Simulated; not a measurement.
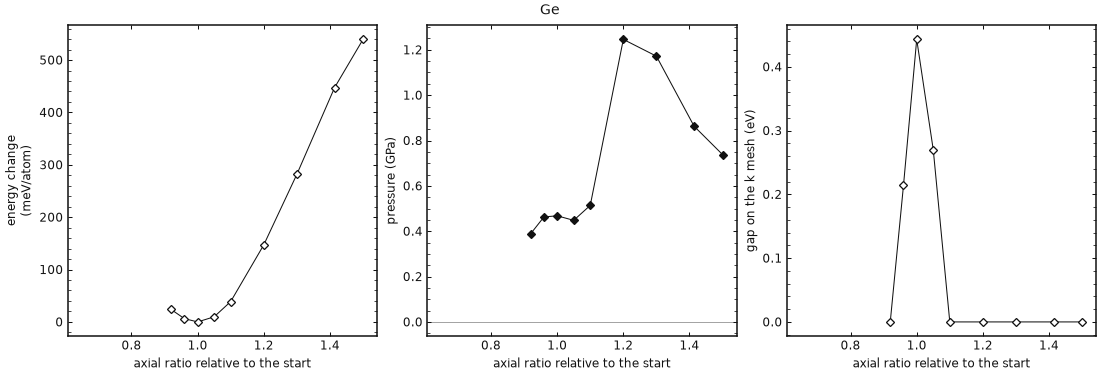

Plotted: energy change, pressure and gap on the k mesh against relative axial ratio for Ge, space group Fd-3m (No. 227).

Structure:
```yaml
crystal:
  lattice:
    - [0.00000, 2.82877, 2.82877]
    - [2.82877, 0.00000, 2.82877]
    - [2.82877, 2.82877, 0.00000]
  atoms:
    - { symbol: Ge, position: [0.50000, 0.50000, 0.50000] }
    - { symbol: Ge, position: [0.75000, 0.75000, 0.75000] }
```

Calculation: deformation of a crystal at fixed volume, lengths along the axis scaled against those across it, fractional coordinates fixed, by plane-wave density functional theory with PAW datasets, free energies less that of the undisturbed cell, pressure positive in compression; scalar-relativistic. Level: r2SCAN, no spin polarisation.

wave cutoff 300 eV; k mesh 6×6×6; occupations Gaussian; smearing width 0.05 eV; k shift (0, 0, 0) (mesh steps); start as given; path tetragonal; axis direction (0, 0, 1) (Cartesian unit vector).

The points at relative axial ratio 0.650, 0.707, 0.780 and 0.850 are left out of the plot. What values does the calculation give there?

| axial ratio relative to the start | energy change (meV/atom) | pressure (GPa) | gap on the k mesh (eV) |
| --- | --- | --- | --- |
| 0.650 | 333 | −2.210 | 0.000 |
| 0.707 | 252 | −1.057 | 0.000 |
| 0.780 | 158 | −0.263 | 0.000 |
| 0.850 | 82 | 0.016 | 0.000 |

Note: coarse k mesh; cutoff under the advised one; gap closes along the scan on a mesh chosen for the insulator; reference crystal is not relaxed.

Cost: 13 of the runs behind this (r2SCAN single point; inputs of 2 atoms) took 2.7 to 4.8 s of wall time each (median 3.6 s), on one thread of Intel Xeon at 2.5 GHz (Skylake/Cascade Lake). Launch command: `dft run input.yaml --threads 1 --pin off --max-ram 2560MiB --backend cpu --events-out ev --progress --plain --runs-dir out`. The hosts were shared with other jobs. The program was a development build.
